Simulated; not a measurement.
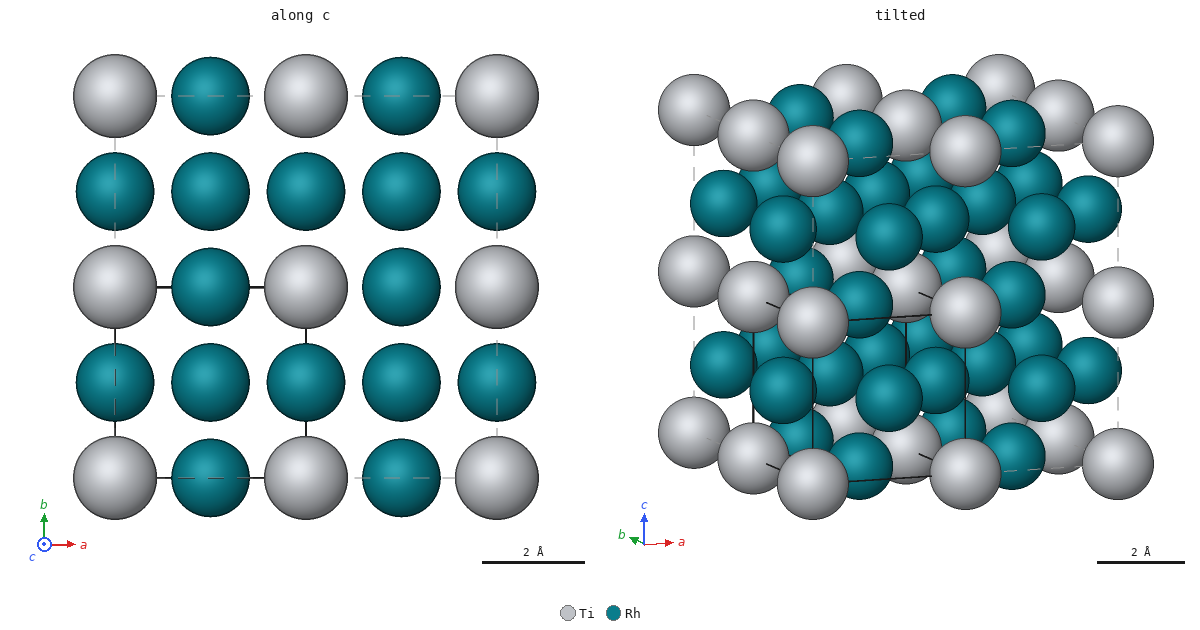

Shown here is a spheres-only view of the crystal, taken along the c axis and slightly off an axis. Shown are 2×2×2 repeats of the conventional unit cell, one of them outlined in solid lines.

TiRh3, space group Pm-3m (No. 221), a = 3.77 Å, b = 3.77 Å, c = 3.77 Å, α = 90.00°, β = 90.00°, γ = 90.00°.

Theory: DFT PBEsol, scalar-relativistic, plane waves, PAW. Numerical settings: plane waves up to 420 eV, Brillouin-zone sampling on a 12×12×12 mesh, Gaussian smearing of 0.1 eV, no spin polarisation.

### Predict the gap.

No gap: in this calculation bands cross the Fermi level.

### Which way would the volume go on relaxing?

The computed pressure is 7.5 GPa (compressed: it would expand).

Origin of the cell: a structure as deposited in the Crystallography Open Database. The cell was then strained or its atoms displaced on purpose. A calculation with the program used it as input.

At this level of theory the cell isn't at rest (compressed, at 7 GPa), so its distances can differ from those at equilibrium, the more so the softer the solid.

The PBEsol single point behind this (4 atoms in its input) took 16 s on one thread (processor not recorded). The command was `dft run input.yaml --threads 1 --pin off --max-ram 1331MiB --backend cpu --events-out ev --progress --plain --runs-dir out`. The program was a development build.
